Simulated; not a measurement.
GaPt₃

Space group Pm-3m; the calculation finds a residual pressure of about 6 GPa at this fixed cell. The cell comes from a database of computed structures, not from a measurement.

Input

```
crystal:
  lattice:
    - [3.90987758, 0.0, 0.0]
    - [0.0, 3.90987758, 0.0]
    - [0.0, 0.0, 3.90987758]
  atoms:
    - { symbol: Ga, position: [0.0, 0.0, 0.0] }
    - { symbol: Pt, position: [0.0, 0.5, 0.5] }
    - { symbol: Pt, position: [0.5, 0.5, 0.0] }
    - { symbol: Pt, position: [0.5, 0.0, 0.5] }
basis:
  ecutwfc: 500
  fft_grid_basis: typed
kpoints:
  mp_grid: { grid: [10, 10, 10] }
hamiltonian:
  xc: pbe
  pseudopotentials: { kind: paw }
scf:
  occupations: { method: gaussian, width: 0.05 }
output:
  forces: true
  stress: true
  eigenvalues: true
  bader: true
  write_density: true
  volumetric_format: npy
  elf: true
```

Run with:

```sh
dft run input.yaml --threads 1 --pin off --max-ram 2560MiB --backend cpu --events-out ev --progress --plain --runs-dir out
```

The picture shows the conventional cell (a = 3.91 Å, b = 3.91 Å, c = 3.91 Å, α = 90.00°, β = 90.00°, γ = 90.00°).

All numbers below come from an electronic-structure code, DFT PBE, scalar-relativistic, plane waves, PAW.

Q: How does the converged density differ from a superposition of free atoms?

A: Ga–Pt (2.76 Å): Δρ is +0.04 e/Å³ at the midpoint.
- Pt–Pt (2.76 Å): Δρ is +0.06 e/Å³ at the midpoint.
- Over the whole cell, outside the masked cores, the largest gain, 0.06 e/Å³, lies 1.4 Å from a platinum nucleus, and the largest loss lies at the edge of the masked core of Pt.
- In all about 0.29 e an atom is rearranged against the free atoms.
- Bader charges: Ga +0.94 and Pt −0.31 e. Among metals such charges hang on how the charge between the atoms is shared out.

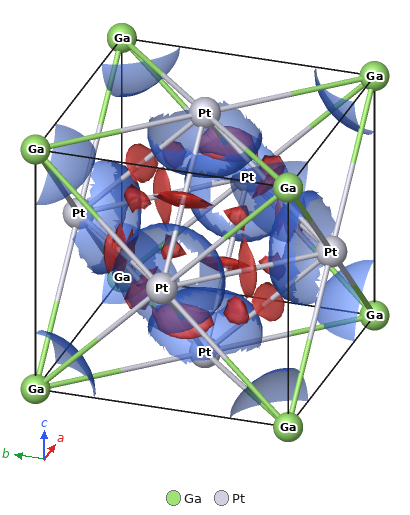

Computed deformation density: red surfaces at +0.05 and blue ones at −0.05 e/Å³, in the conventional cell seen at an oblique angle (the regions close to the nuclei are left out).

Cores are masked to 0.8 Å (Ga) and 0.9 Å (Pt).

In a PAW calculation such maps are meaningful between the atoms, not at the nuclei.

Time and hardware: the run behind this (4 atoms in its input) needed 35 s (wall time) on one thread of Arm Neoverse V1, with a peak memory of 0.38 GiB. The host was shared with other jobs. The program was a development build.
